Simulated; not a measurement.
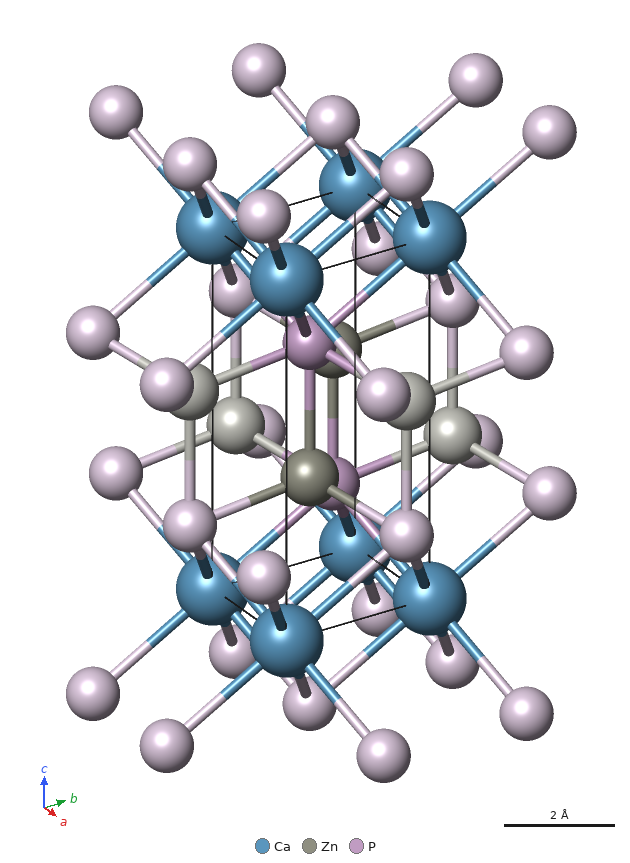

A ball-and-stick rendering, viewed slightly off an axis. The conventional unit cell is drawn as a box. The first bonded neighbours in the surrounding cells are also shown, in fainter colours.

CaZn₂P₂, CaAl₂Si₂ type, space group P-3m1 (No. 164), a = 4.042 Å, b = 4.042 Å, c = 6.838 Å, α = 90.00°, β = 90.00°, γ = 120.00°. The model was built from a structure as deposited in the Crystallography Open Database. Earlier steps of the study may have refined or changed the cell and positions. It went into a calculation with the program.

This one geometry was computed with an electronic-structure code (DFT, plane waves, PAW) at three levels of theory: PBE, r2SCAN and LDA.

Which level gives the highest pressure at this volume, and what does that say about its equilibrium volume?

Highest: PBE (0.0 GPa), which points to the largest equilibrium volume. Lowest, with the smallest volume: LDA (-5.7 GPa). Levels within 0.5 GPa of each other can't be told apart.

How does the band gap change with the level of theory?

LDA: a gap of 0.74 eV, indirect; PBE: a gap of 0.87 eV, indirect; r2SCAN: a gap of 1.15 eV, indirect.

Collect the results in a table.

| level | cutoff (eV) | k-mesh of the run's cell | gap (eV) | pressure (GPa) |
| --- | --- | --- | --- | --- |
| PBE | 420 | 12×12×4 | 0.87 | 0.0 |
| r2SCAN | 500 | 12×12×4 | 1.15 | -1.4 |
| LDA | 420 | 12×12×4 | 0.74 | -5.7 |

Gaps are taken on the k-mesh, the band path or extra points of each run.

Wall-clock times with 5 atoms in the input: PBE single point, 3.2 min; LDA single point, 3.5 min; r2SCAN single point, 5.1 min. They ran on one thread of Intel Xeon at 2.5 GHz (Skylake/Cascade Lake). Launch command: `dft run input.yaml --threads 1 --pin off --max-ram 2560MiB --backend cpu --events-out ev --progress --plain --runs-dir out`. Each time covers all that its run computed. The hosts were shared with other jobs. The program was a development build.
